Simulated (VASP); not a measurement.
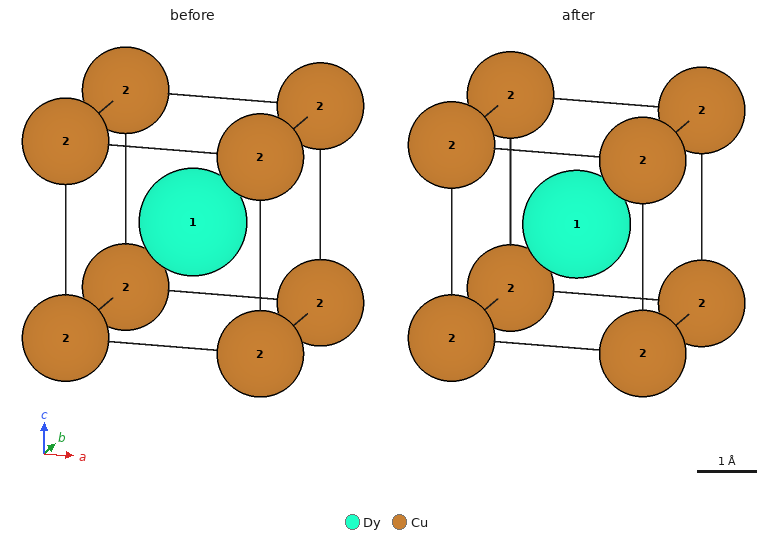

The structure of crystalline DyCu (set up in Pm-3m) before (left) and after (right) a relaxation, at one scale.

A spheres-only model of the cell of the calculation, seen slightly off an axis.

The run lets cell and atoms move.

The calculation used Kohn-Sham DFT of a periodic cell, HSEsol, VASP PAW PBE potentials, recommended, 4f in core in VASP.

The input:
```
SYSTEM = DyCu
PREC = Accurate
ENCUT = 600
EDIFF = 1E-6
ISMEAR = 1
SIGMA = 0.1
LREAL = .False.
LASPH = .True.
NELM = 150
ALGO = Normal
ISIF = 3
LWAVE = .False.
LCHARG = .False.
ISPIN = 2
MAGMOM = 0 0
LORBIT = 11
LMAXMIX = 6
GGA = PS
LHFCALC = .True.
HFSCREEN = 0.2
PRECFOCK = Fast
IBRION = 2
NSW = 40
EDIFFG = -0.02
ISTART = 1
```

Launched with:
```bash
cat potpaw_PBE.64/Dy_3/POTCAR potpaw_PBE.64/Cu/POTCAR > POTCAR
cp INCAR.step1 INCAR
mpirun -np 1 vasp_std > vasp.out
cp INCAR.step2 INCAR
mpirun -np 1 vasp_std > vasp.out
```

**What changed between the two?**

No atom moves by more than 0.005 Å relative to the cell. The volume changes by −5.5 %, with a = b = c 3.460 → 3.395 Å (−1.9 %). Some distances before and after: Dy1–Dy1 3.460 → 3.395 Å, Dy1–Cu2 2.996 → 2.940 Å. The space group stays Pm-3m (No. 221). Over 2 geometry steps the energy falls by 30.9 meV per cell of the calculation. All forces vanish by symmetry, so only the cell relaxes. The pressure goes from −4.26 to −0.11 GPa.

Limits of the set-up: the k-point mesh is coarse for a cell with partly filled bands.

The HSEsol cell relaxation behind this (2 atoms in its input) took 17 min (wall time) on one MPI rank of Intel Xeon Platinum 8488C (Sapphire Rapids). The host was shared, so the time is rough.
